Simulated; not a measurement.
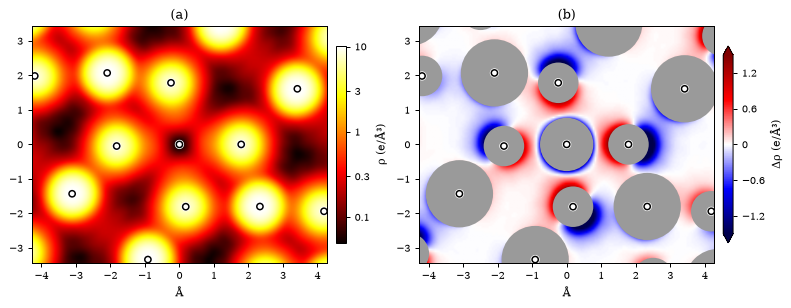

A point defect in TiO2, in a 48-site supercell (relaxed): (a) valence pseudo-density and (b) its difference from the perfect crystal, on a plane through the defect site (centre) and two of its neighbours; periodic copies of the defect may show near the edges. Circles mark nuclei; grey discs cover the cores in (b).

Host space group Imma; k mesh 2×2×2, Gaussian smearing of 0.05 eV; spin-polarised. The host cell comes from a database of computed structures, not from a measurement. Periodic copies of the defect are only 6.6 Å apart, so its states may overlap. The defect started at one place with small seeded moments; other sites and spin states weren't tried.

All numbers below come from DFT PBE, scalar-relativistic, plane waves, PAW.

Which defect is it: interstitial Li, a titanium vacancy or Si on a titanium site?

Answer. Si on a titanium site: the site holds an atom whose density differs from that of its host twins. Counted by group, the number of valence electrons is unchanged (the map also holds any semicore shells that the PAW files keep).

Run times: 3 timed runs behind this (inputs of 48 atoms) took 23 s to 12 min of wall time each, on 4 threads of Arm Neoverse V1. Launch command: `dft run input.yaml --threads 4 --pin off --max-ram 10240MiB --backend cpu --events-out ev --progress --plain --runs-dir out`. The machines were shared, so the times are rough. The program was a development build.
